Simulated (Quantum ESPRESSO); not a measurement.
**Energy of CaZn along an even scaling of the cell**

System: CaZn (Fm-3m, 2 atoms in the cell).
Method: Kohn-Sham DFT of a periodic cell, PBE, SSSP 1.3 efficiency PBE, no spin polarisation (Quantum ESPRESSO 7.5).

The 7 runs differ only in the geometry, by an even scaling of the cell at fixed fractional positions. The structure derives from a Materials Project entry.

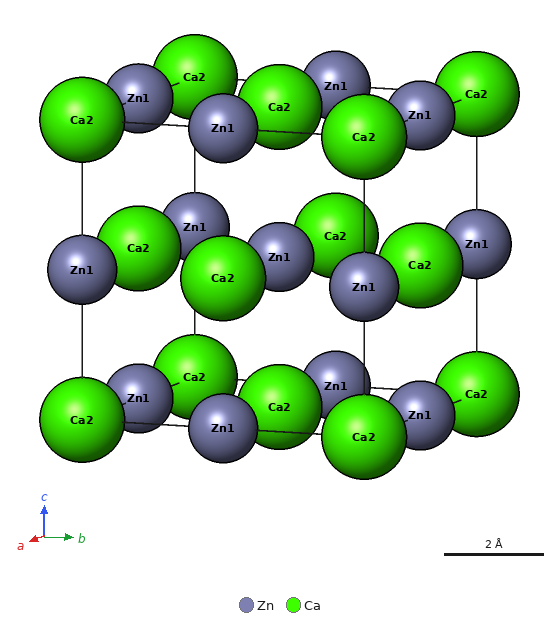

Figure 1. The structure of run 4 (spheres-only view of the cell 4 times as large as that of the calculation, set on its symmetry axes, seen slightly off an axis; atoms are numbered from 1 in the order of the input). An atom can appear more than once, as a periodic image.

**The input of run 4**
```
&CONTROL
  calculation = 'scf'
  prefix = 'pwscf'
  outdir = './tmp'
  pseudo_dir = './pseudo'
  tprnfor = .true.
  tstress = .true.
  disk_io = 'low'
/
&SYSTEM
  ibrav = 0
  nat = 2
  ntyp = 2
  ecutwfc = 55
  ecutrho = 440
  nbnd = 22
  occupations = 'smearing'
  smearing = 'fd'
  degauss = 0.00367493
/
&ELECTRONS
  conv_thr = 4d-10
  electron_maxstep = 120
  mixing_beta = 0.5
/
ATOMIC_SPECIES
Zn    65.3800 Zn_pbe_v1.uspp.F.UPF
Ca    40.0780 Ca_pbe_v1.uspp.F.UPF
CELL_PARAMETERS angstrom
   0.0000000000    3.0887150000    3.0887150000
   3.0887150000    0.0000000000    3.0887150000
   3.0887150000    3.0887150000    0.0000000000
ATOMIC_POSITIONS crystal
Zn     0.5000000000    0.5000000000    0.5000000000
Ca     0.0000000000    0.0000000000    0.0000000000
K_POINTS automatic
8 8 8 0 0 0
```

**File pp_density.in of run 4**
```
&INPUTPP
  prefix = 'pwscf'
  outdir = './tmp'
  filplot = 'density.dat'
  plot_num = 0
/
&PLOT
  nfile = 1
  filepp(1) = 'density.dat'
  iflag = 3
  output_format = 6
  fileout = 'density.cube'
/
```

**File pp_potential.in of run 4**
```
&INPUTPP
  prefix = 'pwscf'
  outdir = './tmp'
  filplot = 'potential.dat'
  plot_num = 11
/
&PLOT
  nfile = 1
  filepp(1) = 'potential.dat'
  iflag = 3
  output_format = 6
  fileout = 'potential.cube'
/
```

Command:
```bash
OMP_NUM_THREADS=1 pw.x -in pw.in > pw.out
OMP_NUM_THREADS=1 pp.x -in pp_density.in > pp_density.out
OMP_NUM_THREADS=1 pp.x -in pp_potential.in > pp_potential.out
```

Lattice vectors (Å) and fractional positions of run 4:
```
   0.000000    3.088715    3.088715
   3.088715    0.000000    3.088715
   3.088715    3.088715    0.000000
Zn  0.500000  0.500000  0.500000
Ca  0.000000  0.000000  0.000000
```

Run 2 has the same physical settings and fractional positions; its lattice vectors (Å) are:
```
   0.000000    3.046970    3.046970
   3.046970    0.000000    3.046970
   3.046970    3.046970    0.000000
```

**Results, with one run withheld**

```csv
run,volume per atom (Å³),"free energy per atom, from the lowest run given (meV)",pressure (GPa)
1,27.699,7.00,1.55
2,28.288,?,?
3,28.877,0.12,0.26
4,29.467,0.00,−0.30
5,30.056,1.78,−0.79
6,30.646,5.31,−1.22
7,31.235,10.39,−1.63
```

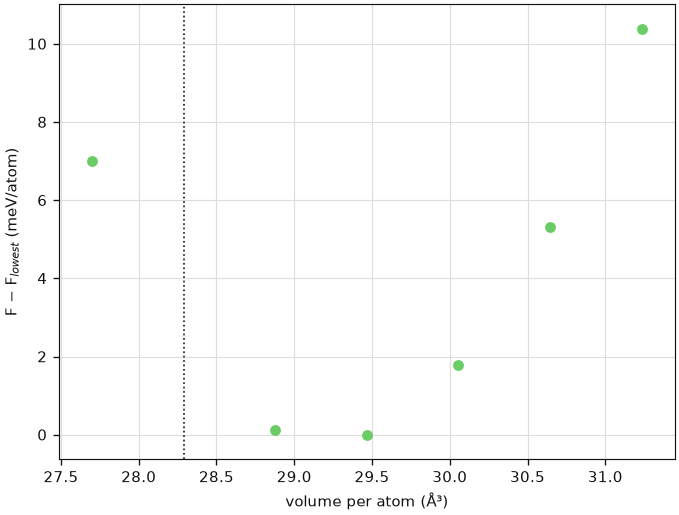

Figure 2. Free energy per atom of the runs given; the dotted line marks run 2.

Fit the runs given and predict run 2.

A cubic polynomial in V^(−2/3) (the Birch–Murnaghan form), fitted to the 6 runs given, misses them by at most 0.01 meV per atom. With x = V^(−2/3) − 0.10445 Å⁻², it reads F = 0.29084 − 987.07 x + 4.9782e+05 x² + 3.4822e+05 x³ (meV per atom). At run 2 it gives 2.38 meV per atom, and the run itself gives 2.38. The slope of the fit gives a pressure −dF/dV of 0.92 GPa there, and the run prints 0.88 GPa. The fit has its minimum at 29.207 Å³ per atom, where V d²F/dV² gives 27 GPa: the bulk modulus at this level, since symmetry fixes the shape and the positions.

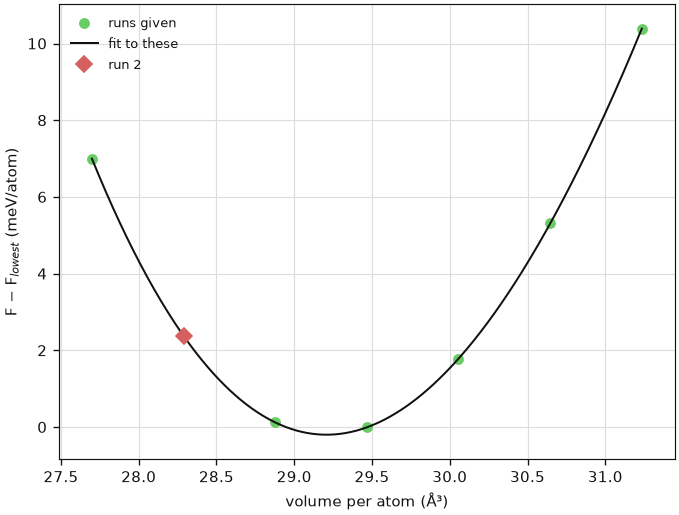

Figure 3. The fit and the withheld run.

**Some lines of the output (run 2)**
```
[...]
     number of k points=    29  Fermi-Dirac smearing, width (Ry)=  0.0037
     total energy              =    -536.46832297 Ry
     total energy              =    -536.48425318 Ry
     total energy              =    -536.48866892 Ry
     total energy              =    -536.48877261 Ry
     total energy              =    -536.48880300 Ry
     total energy              =    -536.48881195 Ry
     total energy              =    -536.48881355 Ry
     total energy              =    -536.48881353 Ry
     the Fermi energy is     6.9423 ev
!    total energy              =    -536.48881355 Ry
     The total energy is F=E-TS. E is the sum of the following terms:
     Computing stress (Cartesian axis) and pressure
          total   stress  (Ry/bohr**3)                   (kbar)     P=        8.80
```

Cost: 7 timed runs behind this (PBE single point; inputs of 2 atoms) took 30 to 35 s of wall time each (median 31 s), on one thread of AMD EPYC 7R13 (Zen 3). The hosts were shared with other jobs.
